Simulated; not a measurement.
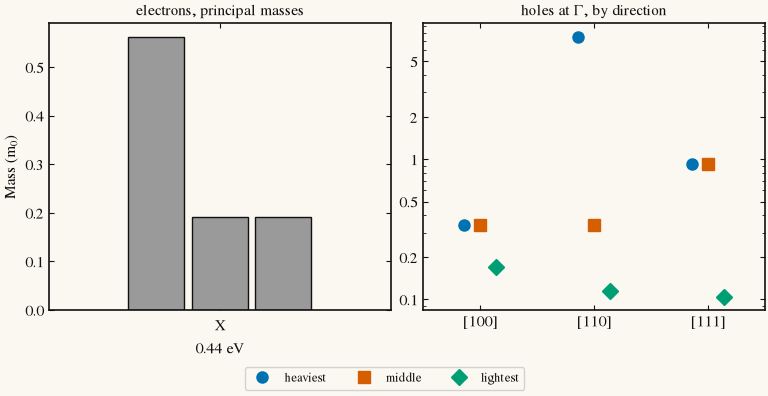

Effective masses at the band extrema of antifluorite-type Mg2Si, space group Fm-3m, 3 atoms in the primitive cell, in a cell relaxed beforehand (cubic a = 6.339 Å), in units of the free-electron mass, from finite differences of the levels. Left, the three principal masses of each conduction valley, with its energy above the valence top; right, the masses of the bands that meet at the valence top.

Level of theory: r2SCAN, built-in PAW set, no spin polarisation, no spin-orbit coupling, 6×6×6 k mesh, 500 eV cutoff.

What are the masses of the lowest valley?

Answer. It lies at X, 0.44 eV above the valence top, with one mass of 0.562 and two of 0.193. Its 3 equivalent valleys give a density-of-states mass N^(2/3) (m1 m2 m3)^(1/3) = 0.572, and averaged over them a conductivity mass 3/(1/m1 + 1/m2 + 1/m3) = 0.247.

How do the hole masses depend on direction?

Answer. Along [100] 0.339, 0.339 and 0.171; along [110] 7.52, 0.339 and 0.115; along [111] 0.934, 0.934 and 0.104.

The PAW data sets were made with another functional. LDA, GGA and most meta-GGA functionals understate gaps. Without spin-orbit coupling the bands that meet at the top aren't the heavy and light holes of experiment. An understated gap makes light masses too light.

Timing: the run behind this (3 atoms in its input, 3 SCF iterations) took 3.4 s of wall time on 2 threads of Arm Neoverse V1, with a peak memory of 0.41 GiB. Launch command: `dft run input.yaml --threads 2 --pin off --max-ram 6144MiB --backend cpu --events-out ev --progress --plain --runs-dir out`. The host was shared with other jobs. The program was a development build.
